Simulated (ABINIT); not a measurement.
**Projected density-of-states run, with input and output: CoO (part 3 of 3)**

CoO (2 atoms in the cell); Kohn-Sham DFT of a periodic cell, LDA, DFT+U, JTH PAW PBE v2.0, spin-polarised (ABINIT 10.8.3); cutoff 707.5 eV, 6×6×6 k-mesh, fermi-dirac of 0.05 eV, collinear spins. The structure derives from a Materials Project entry.

Geometry of the input (Å; fractional positions):
```
1.6022  0.9250  2.5665
-1.6022  0.9250  2.5665
0.0000  -1.8501  2.5665
Co 0.9990  0.9990  0.9990
O  0.7510  0.7510  0.7510
```

What the program printed, continued:
```
 cartesian forces (eV/Angstrom) at end:
    1      0.00000000000000     0.00000000000000     0.33274659464281
    2     -0.00000000000000    -0.00000000000000    -0.33274659464281
 frms,max,avg= 1.9211134E-01 3.3274659E-01   0.000E+00  0.000E+00  5.085E-03 e/A
 length scales=  5.978701665455  5.978701665455  5.978701665455 bohr
              =  3.163792670000  3.163792670000  3.163792670000 angstroms
 Fermi (or HOMO) energy (hartree) =   0.29636   Average Vxc (hartree)=  -0.41531
 Magnetization (Bohr magneton)=  3.00890525E+00
 Total spin up =  1.30044526E+01   Total spin down =  9.99554738E+00
 Eigenvalues (hartree) for nkpt=  32  k points, SPIN UP:
 kpt#   1, nband= 16, wtk=  0.00463, kpt=  0.0000  0.0000  0.0000 (reduced coord)
  -3.23286   -1.90102   -1.89619   -1.89619   -0.43653    0.01716    0.01994    0.01994
   0.08335    0.08335    0.26142    0.26142    0.26560    0.29043    0.78747    0.78747
      occupation numbers for kpt#   1
   1.00000    1.00000    1.00000    1.00000    1.00000    1.00000    1.00000    1.00000
   1.00000    1.00000    1.00000    1.00000    1.00000    0.96177    0.00000    0.00000
 prteigrs : prtvol=0 or 1, do not print more k-points.

 Eigenvalues (hartree) for nkpt=  32  k points, SPIN DOWN:
 kpt#   1, nband= 16, wtk=  0.00463, kpt=  0.0000  0.0000  0.0000 (reduced coord)
  -3.12140   -1.79109   -1.78878   -1.78878   -0.41768    0.08830    0.09357    0.09357
   0.30376    0.35343    0.35343    0.35464    0.38262    0.38262    0.81011    0.81011
      occupation numbers for kpt#   1
   1.00000    1.00000    1.00000    1.00000    1.00000    1.00000    1.00000    1.00000
   0.01748    0.00000    0.00000    0.00000    0.00000    0.00000    0.00000    0.00000
 prteigrs : prtvol=0 or 1, do not print more k-points.

 Fermi (or HOMO) energy (eV) =   8.06434   Average Vxc (eV)= -11.30104
 Eigenvalues (   eV  ) for nkpt=  32  k points, SPIN UP:
 kpt#   1, nband= 16, wtk=  0.00463, kpt=  0.0000  0.0000  0.0000 (reduced coord)
 -87.97049  -51.72937  -51.59794  -51.59794  -11.87859    0.46688    0.54269    0.54269
   2.26812    2.26812    7.11355    7.11355    7.22724    7.90309   21.42824   21.42824
 prteigrs : prtvol=0 or 1, do not print more k-points.

 Eigenvalues (   eV  ) for nkpt=  32  k points, SPIN DOWN:
 kpt#   1, nband= 16, wtk=  0.00463, kpt=  0.0000  0.0000  0.0000 (reduced coord)
 -84.93750  -48.73791  -48.67513  -48.67513  -11.36569    2.40288    2.54617    2.54617
   8.26580    9.61721    9.61721    9.65019   10.41152   10.41152   22.04430   22.04430
 prteigrs : prtvol=0 or 1, do not print more k-points.

--- !EnergyTerms
iteration_state     : {dtset: 1, }
comment             : Components of total free energy in Hartree
kinetic             :  1.93048455841323E+01
hartree             :  4.92525136695542E+01
xc                  : -5.93550225258098E+00
Ewald energy        : -9.71543643090512E+01
psp_core            :  2.94374429180607E+00
local_psp           : -1.57666253381574E+02
PAW spherical_terms :  2.67961813784490E+01
internal            : -1.62458835019264E+02
'-kT*entropy'       : -4.02985130737281E-04
total_energy        : -1.62459238004395E+02
total_energy_eV     : -4.42074107456535E+03
...

--- !EnergyTermsDC
iteration_state     : {dtset: 1, }
comment             : '"Double-counting" decomposition of free energy'
band_energy         : -1.65716389767524E+01
Ewald energy        : -9.71543643090512E+01
psp_core            :  2.94374429180607E+00
xc_dc               : -4.74158628722678E+01
PAW spherical_terms : -4.26071410101896E+00
internal            : -1.62458835967284E+02
'-kT*entropy'       : -4.02985130737281E-04
total_energy_dc     : -1.62459238952415E+02
total_energy_dc_eV  : -4.42074110036229E+03
...

--- !EnergyTermsWithPAWCore
iteration_state     : {dtset: 1, }
comment             : 'Components of total free energy, including PAW core contributions'
Total energy        : -1.46574141023159E+03
Total energy DC     : -1.46574141117961E+03
Total energy (eV)   : -3.98848556505407E+04
Total energy DC (eV): -3.98848556763376E+04
...

 Cartesian components of stress tensor (hartree/bohr^3)
  sigma(1 1)=  2.51970165E-05  sigma(3 2)= -7.86420301E-13
  sigma(2 2)=  2.51970177E-05  sigma(3 1)=  0.00000000E+00
  sigma(3 3)= -2.28805032E-04  sigma(2 1)=  0.00000000E+00

-Cartesian components of stress tensor (GPa)         [Pressure=  1.7497E+00 GPa]
- sigma(1 1)=  7.41321818E-01  sigma(3 2)= -2.31372841E-08
- sigma(2 2)=  7.41321855E-01  sigma(3 1)=  0.00000000E+00
- sigma(3 3)= -6.73167645E+00  sigma(2 1)=  0.00000000E+00

================================================================================
== DATASET  2 ==================================================================

--- !DatasetInfo
iteration_state: {dtset: 2, }
dimensions: {natom: 2, nkpt: 65, mband: 20, nsppol: 2, nspinor: 1, nspden: 2, mpw: 987, }
cutoff_energies: {ecut:  26.0, pawecutdg:  48.0, }
electrons: {nelect:   2.30000000E+01, charge:   0.00000000E+00, occopt:   3.00000000E+00, tsmear:   1.83746611E-03, }
meta: {optdriver: 0, ionmov: 0, optcell: 0, iscf: -3, paral_kgb: 0, }
...

 mkfilename : getden/=0, take file _DEN from output of DATASET   1.

 Exchange-correlation functional for the present dataset will be:
  LDA: Perdew-Wang 92 LSD fit to Ceperley-Alder data - ixc=7
  J.P.Perdew and Y.Wang, PRB 45, 13244 (1992)

 Real(R)+Recip(G) space primitive vectors, cartesian coordinates (Bohr,Bohr^-1):
 R(1)=  3.0277567  1.7480761  4.8499271  G(1)=  0.1651388  0.0953429  0.0687296
 R(2)= -3.0277567  1.7480761  4.8499271  G(2)= -0.1651388  0.0953429  0.0687296
 R(3)=  0.0000000 -3.4961523  4.8499271  G(3)=  0.0000000 -0.1906858  0.0687296
 Unit cell volume ucvol=  1.5401669E+02 bohr^3
 Angles (23,13,12)=  6.08518234E+01  6.08518234E+01  6.08518234E+01 degrees

 Coarse grid specifications (used for wave-functions):

 getcut: wavevector=  0.0000  0.0000  0.0000  ngfft=  30  30  30
         ecut(hartree)=     26.000   => boxcut(ratio)=   2.18696

 Fine grid specifications (used for densities):

 getcut: wavevector=  0.0000  0.0000  0.0000  ngfft=  40  40  40
         ecut(hartree)=     48.000   => boxcut(ratio)=   2.14555
--------------------------------------------------------------------------------

 ******************************************
 DFT+U Method used: FLL
 ******************************************

================================================================================

--- !BeginCycle
iteration_state: {dtset: 2, }
solver: {iscf: -3, nstep: 100, nline: 4, wfoptalg: 10, }
tolerances: {tolwfr: 1.00E-10, }
...

     iter   Etot(hartree)      deltaE(h)  residm     vres2   difmagsph maxmagsph

 SPIN UP channel
 Non-SCF case, kpt    1 (  0.00000  0.00000  0.00000), residuals and eigenvalues=
  3.74E-11  8.60E-11  3.01E-11  6.27E-11  7.92E-11  9.09E-11  2.86E-11  3.49E-11
  2.93E-11  7.69E-11  2.92E-11  2.60E-11  4.89E-11  3.62E-11  6.79E-11  3.99E-11
  2.32E-11  1.19E-07  1.70E-04  1.21E-03
 -3.2329E+00 -1.9010E+00 -1.8962E+00 -1.8962E+00 -4.3653E-01  1.7157E-02
  1.9944E-02  1.9944E-02  8.3352E-02  8.3352E-02  2.6142E-01  2.6142E-01
  2.6560E-01  2.9043E-01  7.8747E-01  7.8747E-01  8.0827E-01  1.0074E+00
  1.0096E+00  1.0217E+00
 prteigrs : prtvol=0 or 1, do not print more k-points.

 SPIN DOWN channel
 Non-SCF case, kpt    1 (  0.00000  0.00000  0.00000), residuals and eigenvalues=
  7.97E-11  9.58E-11  4.94E-11  3.06E-11  2.95E-11  4.32E-11  4.50E-11  5.93E-11
  5.64E-11  3.79E-11  7.00E-11  4.25E-11  5.93E-11  8.08E-11  4.43E-11  4.26E-11
  8.59E-11  4.53E-06  2.79E-09  2.13E-03
 -3.1214E+00 -1.7911E+00 -1.7888E+00 -1.7888E+00 -4.1768E-01  8.8305E-02
  9.3570E-02  9.3570E-02  3.0376E-01  3.5343E-01  3.5343E-01  3.5464E-01
  3.8262E-01  3.8262E-01  8.1011E-01  8.1011E-01  8.3160E-01  1.0196E+00
  1.0286E+00  1.0326E+00
 prteigrs : prtvol=0 or 1, do not print more k-points.

--- !ResultsGS
iteration_state: {dtset: 2, }
comment   : Summary of ground state results
lattice_vectors:
- [  3.0277567,   1.7480761,   4.8499271, ]
- [ -3.0277567,   1.7480761,   4.8499271, ]
- [  0.0000000,  -3.4961523,   4.8499271, ]
lattice_lengths: [   5.97870,    5.97870,    5.97870, ]
lattice_angles: [ 60.852,  60.852,  60.852, ] # degrees, (23, 13, 12)
lattice_volume:   1.5401669E+02
convergence: {deltae:  0.000E+00, res2:  0.000E+00, residm:  9.992E-11, diffor:  0.000E+00, }
etotal    :  -1.62459239E+02
entropy   :   0.00000000E+00
fermie    :   2.95915278E-01
cartesian_stress_tensor: null
pressure_GPa: null
xred      :
- [  9.9898E-01,   9.9898E-01,   9.9898E-01, Co]
- [  7.5102E-01,   7.5102E-01,   7.5102E-01,  O]
cartesian_forces: null
force_length_stats: {min: null, max: null, mean: null, }
...

 Integrated electronic and magnetization densities in atomic spheres:
 ------------------------------------------------------------------------------------------------------------
 Radius=ratsph(iatom), smearing ratsm=  0.0000. Diff(up-dn)=approximate z local magnetic moment.
    Atom    Radius    up_density   dn_density  Total(up+dn)  Diff(up-dn)
    1 Co   2.10903     9.033745     6.359981     15.393725     2.673764
    2  O   1.41465     2.405010     2.138868      4.543878     0.266142
 ------------------------------------------------------------------------------------------------------------
  Sum:                11.438755     8.498848     19.937603     2.939906
 Total magnetization (from the atomic spheres):                2.939906
 Total magnetization (exact up - dn):                          3.003730

 ---------- DFT+U DATA ---------------------------------------------------

 ====== For Atom     1, occupations for correlated orbitals. lpawu =   2

 Atom   1. Occ. for lpawu and for spin  1 =   4.77263
 Atom   1. Occ. for lpawu and for spin  2 =   2.09800
 => On atom   1,  local Mag. for lpawu is       -2.674627

 == Occupation matrix for correlated orbitals:

 Occupation matrix for spin  1
     0.95389    0.00000    0.00000    0.00131    0.00000
     0.00000    0.95503    0.00000    0.00000    0.00131
     0.00000    0.00000    0.95479    0.00000    0.00000
     0.00131    0.00000    0.00000    0.95503    0.00000
     0.00000    0.00131    0.00000    0.00000    0.95389

 Occupation matrix for spin  2
     0.48576    0.00000    0.00000    0.27768    0.00000
     0.00000    0.21858    0.00000    0.00000    0.27768
     0.00000    0.00000    0.68931    0.00000    0.00000
     0.27768    0.00000    0.00000    0.21858    0.00000
     0.00000    0.27768    0.00000    0.00000    0.48576

================================================================================

 ----iterations are completed or convergence reached----

 Mean square residual over all n,k,spin=   53.536E-12; max=  99.916E-12
 reduced coordinates (array xred) for    2 atoms
       0.998978320000      0.998978320000      0.998978320000
       0.751021030000      0.751021030000      0.751021030000

 cartesian coordinates (angstrom) at end:
    1      0.00000000000000     0.00000000031606     7.69154633482102
    2     -0.00000000000000     0.00000000023761     5.78242083438808
 length scales=  5.978701665455  5.978701665455  5.978701665455 bohr
              =  3.163792670000  3.163792670000  3.163792670000 angstroms
 Eigenvalues (hartree) for nkpt=  65  k points, SPIN UP:
 kpt#   1, nband= 20, wtk=  0.00195, kpt=  0.0000  0.0000  0.0000 (reduced coord)
  -3.23286   -1.90102   -1.89619   -1.89619   -0.43653    0.01716    0.01994    0.01994
   0.08335    0.08335    0.26142    0.26142    0.26560    0.29043    0.78747    0.78747
   0.80827    1.00735    1.00960    1.02165
      occupation numbers for kpt#   1
   1.00000    1.00000    1.00000    1.00000    1.00000    1.00000    1.00000    1.00000
   1.00000    1.00000    1.00000    1.00000    1.00000    0.95182    0.00000    0.00000
   0.00000    0.00000    0.00000    0.00000
 prteigrs : prtvol=0 or 1, do not print more k-points.

 Eigenvalues (hartree) for nkpt=  65  k points, SPIN DOWN:
 kpt#   1, nband= 20, wtk=  0.00195, kpt=  0.0000  0.0000  0.0000 (reduced coord)
  -3.12140   -1.79109   -1.78878   -1.78878   -0.41768    0.08830    0.09357    0.09357
   0.30376    0.35343    0.35343    0.35464    0.38262    0.38262    0.81011    0.81011
   0.83160    1.01962    1.02860    1.03260
      occupation numbers for kpt#   1
   1.00000    1.00000    1.00000    1.00000    1.00000    1.00000    1.00000    1.00000
   0.01378    0.00000    0.00000    0.00000    0.00000    0.00000    0.00000    0.00000
   0.00000    0.00000    0.00000    0.00000
 prteigrs : prtvol=0 or 1, do not print more k-points.

 Eigenvalues (   eV  ) for nkpt=  65  k points, SPIN UP:
 kpt#   1, nband= 20, wtk=  0.00195, kpt=  0.0000  0.0000  0.0000 (reduced coord)
 -87.97050  -51.72938  -51.59794  -51.59794  -11.87858    0.46688    0.54269    0.54269
   2.26811    2.26811    7.11355    7.11355    7.22724    7.90309   21.42824   21.42824
  21.99413   27.41140   27.47274   27.80054
 prteigrs : prtvol=0 or 1, do not print more k-points.

 Eigenvalues (   eV  ) for nkpt=  65  k points, SPIN DOWN:
 kpt#   1, nband= 20, wtk=  0.00195, kpt=  0.0000  0.0000  0.0000 (reduced coord)
 -84.93751  -48.73792  -48.67514  -48.67514  -11.36569    2.40289    2.54617    2.54617
   8.26580    9.61720    9.61720    9.65020   10.41151   10.41151   22.04430   22.04430
  22.62893   27.74534   27.98955   28.09855
 prteigrs : prtvol=0 or 1, do not print more k-points.

--- !EnergyTerms
iteration_state     : {dtset: 2, }
comment             : Components of total free energy in Hartree
kinetic             :  1.93070705258856E+01
hartree             :  4.92525125951591E+01
xc                  : -5.93550272332843E+00
Ewald energy        : -9.71543643090512E+01
psp_core            :  2.94374429180607E+00
local_psp           : -1.57666251399499E+02
PAW spherical_terms :  2.67961799934959E+01
internal            : -1.62456611025532E+02
'-kT*entropy'       : -5.16568861663982E-04
total_energy        : -1.62457127594393E+02
total_energy_eV     : -4.42068364738365E+03
...

--- !EnergyTermsDC
iteration_state     : {dtset: 2, }
comment             : '"Double-counting" decomposition of free energy'
band_energy         : -1.65713739867201E+01
Ewald energy        : -9.71543643090512E+01
psp_core            :  2.94374429180607E+00
xc_dc               : -4.74158616502060E+01
PAW spherical_terms : -4.26071374600177E+00
internal            : -1.62458569400173E+02
'-kT*entropy'       : -5.16568861663982E-04
total_energy_dc     : -1.62459085969035E+02
total_energy_dc_eV  : -4.42073693747243E+03
...

--- !EnergyTermsWithPAWCore
iteration_state     : {dtset: 2, }
comment             : 'Components of total free energy, including PAW core contributions'
Total energy        : -1.46573929982159E+03
Total energy DC     : -1.46574125819623E+03
Total energy (eV)   : -3.98847982233590E+04
Total energy DC (eV): -3.98848515134478E+04
...

== END DATASET(S) ==============================================================
================================================================================

 -outvars: echo values of variables after computation  --------
            acell      5.9787016655E+00  5.9787016655E+00  5.9787016655E+00 Bohr
           etotal1    -1.6245923895E+02
           etotal2    -1.6245923895E+02
            fcart1     5.0264925100E-19  4.8555660745E-19  6.4708910152E-03
                      -5.0264925100E-19 -4.8555660745E-19 -6.4708910152E-03
            rprim      5.0642377960E-01  2.9238390550E-01  8.1120071950E-01
                      -5.0642377960E-01  2.9238390550E-01  8.1120071950E-01
                       0.0000000000E+00 -5.8476781090E-01  8.1120071950E-01
           strten1     2.5197016465E-05  2.5197017699E-05 -2.2880503187E-04
                      -7.8642030144E-13  0.0000000000E+00  0.0000000000E+00
           xangst      1.8318452360E-17  3.1605615799E-10  7.6915463348E+00
                      -1.0542078397E-17  2.3760758258E-10  5.7824208344E+00
             xred      9.9897832000E-01  9.9897832000E-01  9.9897832000E-01
                       7.5102103000E-01  7.5102103000E-01  7.5102103000E-01
 Calculation completed.
```

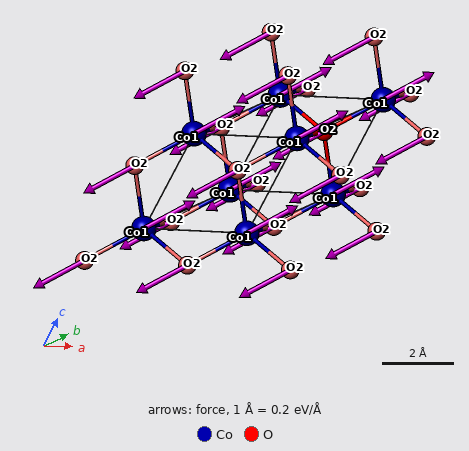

Fig. 1: Forces on the atoms as pink arrows (ball-and-stick view of the cell of the calculation, seen at an oblique angle; neighbours outside the cell are drawn fainter; atoms are numbered from 1 in the order of the input). The largest act on Co1 (0.33 eV/Å); O2 (0.33 eV/Å). The geometry is not a stationary point of this energy.

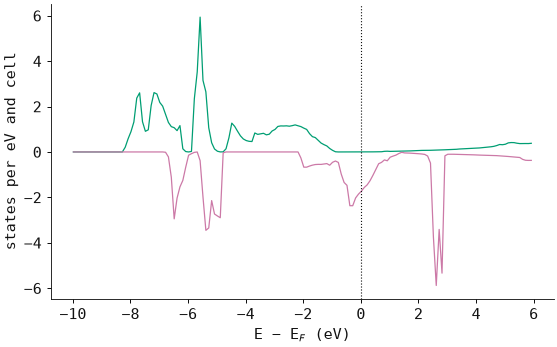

Fig. 2: Density of states from the levels on the mesh of the run, whose fine structure reflects that mesh, with energies from the Fermi level of the run (spin down drawn downwards). At the top of the window the curve may fall because the computed bands end.

Summary:

| quantity | value |
| --- | --- |
| outcome | converged |
| space group (tolerance 0.01 Å) | R3m (160) |
| electrons treated | 23 |
| free energy | −4420.7411 eV |
| Fermi energy of the self-consistent step | 8.064 eV |
| gap on the k-point mesh | none (metallic) |
| net moment of the cell | 3.01 μB |
| pressure | 1.75 GPa |
| largest force (length of the vector) | 0.333 eV/Å |

Hardware used: one thread of Arm Neoverse V1. The host was shared with other jobs.
